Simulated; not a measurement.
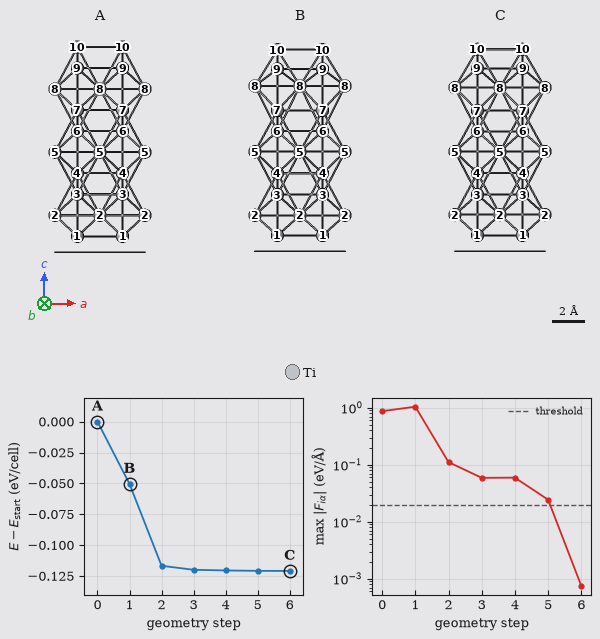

Frames of a relaxation of a slab of composition Ti (cut from the P6/mmm phase), marked on the history of the run. The picture is a ball-and-stick view of the 2 × 2 repeat of the cell, outlined in the plane, without the vacuum, seen along the b axis.

Case: (1 0 0) slab, atoms relaxed. The slab is the (1 0 0) face of Ti.

Method: DFT PBE, scalar-relativistic, plane waves, PAW. (plane-wave cutoff 420 eV; k-point mesh 12 × 8 × 1; occupations gaussian; smearing width 0.1 eV; no spin polarisation; dipole correction; atoms relaxed in a fixed cell; force threshold 0.02 eV/Å; at most 60 steps)

Q: Describe the path.

A: The largest move relative to the layer's centre is that of Ti10, 0.14 Å along the normal (−c). The cell stays as it was. Some distances before and after: Ti8–Ti10 2.999 → 2.795 Å, Ti6–Ti8 2.999 → 3.091 Å, Ti1–Ti3 2.644 → 2.558 Å, Ti9–Ti10 2.644 → 2.584 Å. Bond angles that change, for instance: Ti9–Ti10–Ti9 120.0° → 124.8°, Ti8–Ti10–Ti8 56.3° → 60.9°, Ti8–Ti10–Ti9 63.8° → 66.4°. Over 6 geometry steps the energy falls by 0.121 eV per cell of the calculation. The largest force component goes from 0.87 to 0.00075 eV/Å. From step 0 to 1: Ti8 moves most (0.20 Å), energy −50.4 meV per cell of the calculation. From step 1 to 6: Ti8 moves most (0.11 Å), energy −70.5 meV per cell of the calculation.

| step | E − E(0), meV/atom | largest force component, eV/Å |
| --- | --- | --- |
| 0 | 0.00 | 0.8710 |
| 1 | -5.04 | 1.0429 |
| 2 | -11.67 | 0.1113 |
| 3 | -12.00 | 0.0589 |
| 4 | -12.05 | 0.0593 |
| 5 | -12.08 | 0.0244 |
| 6 | -12.09 | 0.0007 |

Timing: the PBE relaxation behind this (10 atoms in its input) needed 22 min of wall time on one thread of Intel Xeon at 2.5 GHz (Skylake/Cascade Lake), with a peak memory of 0.96 GiB. Command: `dft run input.yaml --threads 1 --pin off --max-ram 2560MiB --backend cpu --events-out ev --progress --plain --runs-dir out`. The host was shared, so the time is rough. The program was a development build.
